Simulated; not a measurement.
# Calculations on MoS$_{2}$

**1. Relaxation**

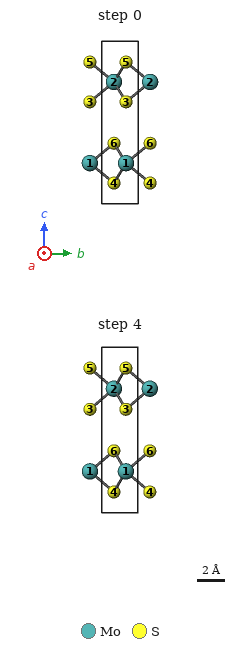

The structure of a crystal of MoS₂ (set up in P6_3/mmc) (coarse preliminary run) before (top) and after (bottom) a relaxation, at one scale.

The picture is a ball-and-stick view of the cell of the calculation, seen along the a axis.

Method: DFT PBEsol, scalar-relativistic, plane waves, PAW. (plane-wave cutoff 420 eV; k-point mesh 6 × 6 × 2; occupations gaussian; smearing width 0.1 eV; no spin polarisation; cell and atoms relaxed; force threshold 0.05 eV/Å; at most 80 steps)

Q: Describe what moved and what it gained.

A: The largest moves relative to the cell, 0.026 Å, are those of S3, S4, S5 and S6. S4 goes along −c. Mo stays in place. The drawn cell changes as follows: a = b 3.161 → 3.141 Å (−0.6 %), c 12.295 → 12.523 Å (+1.9 %); the volume changes by +0.5 %. Near-neighbour distances that change, for instance: Mo1–S4 2.366 → 2.392 Å. Among the angles between lasting bonds that change: S3–Mo2–S5 79.1° → 81.4°. The space group stays P6_3/mmc (No. 194). The energy falls by 15.7 meV per atom in 2 accepted moves (4 points after the start). Largest force component: 0.94 eV/Å at the start, 0.0059 eV/Å at the end. Pressure: 3.87 GPa at the start and 0.04 GPa at the end. The line search rejected the trial step at point 1 of the run, counted from 0. The SCF was repeated once at an unchanged geometry on a basis and grid sized afresh for the cell, which shifted the energy by less than 0.05 meV per atom at most.

**2. Relaxation**

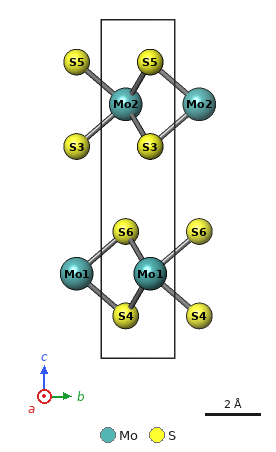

Crystalline MoS$_{2}$ (set up in P6_3/mmc), before the relaxation. Style: ball-and-stick. Shown: the cell of the calculation, along the a axis.

The calculation used an electronic-structure code, DFT PBEsol, scalar-relativistic, plane waves, PAW.

Input
```yaml
crystal:
  lattice:
    - [3.1406367625, 0.0, 0.0]
    - [-1.5703183812, 2.7198712203, 0.0]
    - [0.0, 0.0, 12.5226634569]
  atoms:
    - { symbol: Mo, position: [0.3333333333, 0.6666666667, 0.25] }
    - { symbol: Mo, position: [0.6666666667, 0.3333333333, 0.75] }
    - { symbol: S, position: [0.3333333333, 0.6666666667, 0.6254538963] }
    - { symbol: S, position: [0.6666666667, 0.3333333333, 0.1254538963] }
    - { symbol: S, position: [0.3333333333, 0.6666666667, 0.8745461037] }
    - { symbol: S, position: [0.6666666667, 0.3333333333, 0.3745461037] }
basis:
  ecutwfc: 420
kpoints:
  mp_grid: { grid: [12, 12, 4] }
hamiltonian:
  xc: pbesol
scf:
  occupations: { method: gaussian, width: 0.02 }
output:
  forces: true
  stress: true
  eigenvalues: true
relax:
  adjacent_minimum: "off"
  f_tol: 0.005
  max_steps: 80
  cell: { stress_tol: 0.05 }
```

Run as
```bash
dft run input.yaml --threads 1 --pin off --max-ram 2560MiB --backend cpu --events-out ev --progress --plain --runs-dir out
```

**What does the optimiser find from here?**

Over 3 accepted moves (4 points after the start) the energy falls by less than 0.05 meV per atom. The largest force component goes from 0.0098 to 0.00096 eV/Å. The pressure goes from 0.05 to 0.00 GPa. At 1 point the geometry stayed and the basis and grid were re-selected for the new cell (energy shift of less than 0.05 meV per atom at most each time). The largest moves relative to the cell, 0.008 Å, are those of S3, S4, S5 and S6. S4 goes along +c. Mo stays in place. Cell: a = b unchanged at 3.141 Å, c 12.523 → 12.579 Å (+0.4 %). Volume +0.5 %. The space group stays P6_3/mmc (No. 194).

**3. Scan**

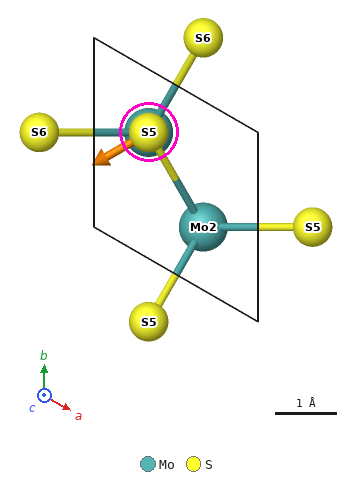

A scan of solid MoS2 (P6_3/mmc): Mo1 (one in each cell of 6 atoms) is moved towards the nearest copy of atom 1 (Mo) at 3.141 Å, all else fixed. The picture shows the reference cell. The orange arrows give the direction of positive displacement. The ringed atoms are those of the scanned coordinate. The picture is a ball-and-stick view of the cell of the calculation, seen along the c axis.

Level of theory: DFT PBEsol, scalar-relativistic, plane waves, PAW. (plane-wave cutoff 420 eV; k-point mesh 12 × 12 × 2; occupations gaussian; smearing width 0.05 eV; no spin polarisation). Energies (free energies at the smearing named) are counted from the relaxed crystal.

Input file:
```yaml
crystal:
  lattice:
    - [3.1414322073, 0.0, 0.0]
    - [-1.5707161036, 2.7205600958, 0.0]
    - [0.0, 0.0, 12.5788196111]
  atoms:
    - { symbol: Mo, position: [0.3333333333, 0.6666666667, 0.25] }
    - { symbol: Mo, position: [0.6666666667, 0.3333333333, 0.75] }
    - { symbol: S, position: [0.3333333333, 0.6666666667, 0.6260538431] }
    - { symbol: S, position: [0.6666666667, 0.3333333333, 0.1260538431] }
    - { symbol: S, position: [0.3333333333, 0.6666666667, 0.8739461569] }
    - { symbol: S, position: [0.6666666667, 0.3333333333, 0.3739461569] }
basis:
  ecutwfc: 420
kpoints:
  mp_grid: { grid: [12, 12, 2] }
hamiltonian:
  xc: pbesol
scf:
  occupations: { method: gaussian, width: 0.05 }
output:
  forces: true
  stress: true
  eigenvalues: true
```

Launched with:
```bash
dft run input.yaml --threads 1 --pin off --max-ram 2560MiB --backend cpu --events-out ev --progress --plain --runs-dir out
```

Give the energy at each point (the displacement: −0.1000, −0.0750, −0.0500, −0.0250, 0.0000, 0.0125, 0.0250, 0.0375, 0.0500, 0.0625, 0.0750, 0.0875, 0.1000 Å).

Answer.
```
displacement (Å)  ΔE (meV/cell)
         −0.1000          104.3
         −0.0750           58.8
         −0.0500           26.1
         −0.0250            6.5
          0.0000            0.0
          0.0125            1.6
          0.0250            6.5
          0.0375           14.7
          0.0500           26.1
          0.0625           40.8
          0.0750           58.8
          0.0875           79.9
          0.1000          104.3
```

Points that are alike by symmetry were computed once.

The lowest computed point lies at the displacement 0.00 Å (0.0 meV/cell). At the ends of the scan the energy is 104.3 meV/cell (−0.10 Å) and 104.3 meV/cell (0.10 Å). A fit over the points gives a curvature at zero of about 21 eV/Å². The well is symmetric. At the highest point the shortest interatomic distance is 2.33 Å, against 2.39 Å in the reference. The distortion takes the space group from P6_3/mmc to Pm.

**4. Scan**

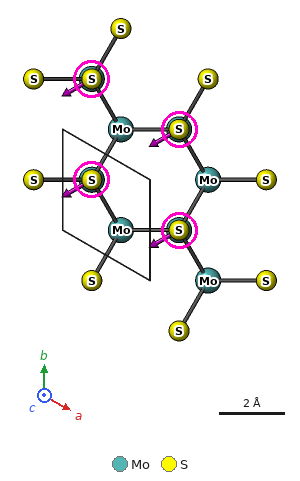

A scan of crystalline MoS2 (P6_3/mmc): Mo1 (one in each cell of 6 atoms) is moved towards the nearest copy of atom 1 (Mo) at 3.141 Å, all else fixed. The picture shows the reference cell. The purple arrows give the direction of positive displacement. The ringed atoms are those of the scanned coordinate. A ball-and-stick model of the cell of the calculation, repeated 2 × 2 × 1 with one cell outlined, seen along the c axis.

Method: DFT PBEsol, scalar-relativistic, plane waves, PAW. Set-up: plane-wave cutoff 420 eV; k-point mesh 12 × 12 × 2; occupations gaussian; smearing width 0.05 eV; no spin polarisation. Energies (free energies at the smearing named) are counted from the relaxed crystal.

```xyz
6
Lattice="3.1414 0.0000 0.0000 -1.5707 2.7206 0.0000 0.0000 0.0000 12.5788" Properties=species:S:1:pos:R:3 pbc="T T T"
Mo    0.0000    1.8137    3.1447
Mo    1.5707    0.9069    9.4341
S     0.0000    1.8137    7.8750
S     1.5707    0.9069    1.5856
S     0.0000    1.8137   10.9932
S     1.5707    0.9069    4.7038
```

Question: Give the energy at each point (the displacement: −0.10, −0.08, −0.06, −0.04, −0.02, 0.00, 0.02, 0.04, 0.06, 0.08, 0.09, 0.10 Å).

Answer:
```
displacement (Å)  E − E(ref) (meV/cell)
           −0.10                  104.3
           −0.08                   66.8
           −0.06                   37.6
           −0.04                   16.7
           −0.02                    4.2
            0.00                    0.0
            0.02                    4.2
            0.04                   16.7
            0.06                   37.6
            0.08                   66.8
            0.09                   84.5
            0.10                  104.3
```

Points that are alike by symmetry were computed once.

The lowest computed point lies at the displacement 0.00 Å (0.0 meV/cell). The end points stand at 104.3 meV/cell (−0.10 Å) and 104.3 meV/cell (0.10 Å). A fit over the points gives a curvature at zero of about 21 eV/Å². The well is symmetric. At the highest point the shortest interatomic distance is 2.33 Å, against 2.39 Å in the reference. The distortion takes the space group from P6_3/mmc to Pm.

The computed profile (hollow markers are points alike by symmetry):

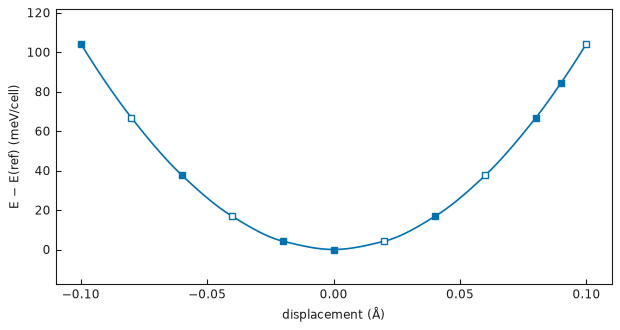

Wall-clock times with 6 atoms in the input, where recorded: PBEsol cell relaxation (2 runs), 5.6 to 19 s each on one thread of AMD EPYC 9R45 (Zen 5); PBEsol single point (15 runs), 4.8 to 34 s each on one thread of Intel Xeon Platinum 8488C (Sapphire Rapids). Each time covers all that its run computed. The hosts were shared, and the program was a development build.
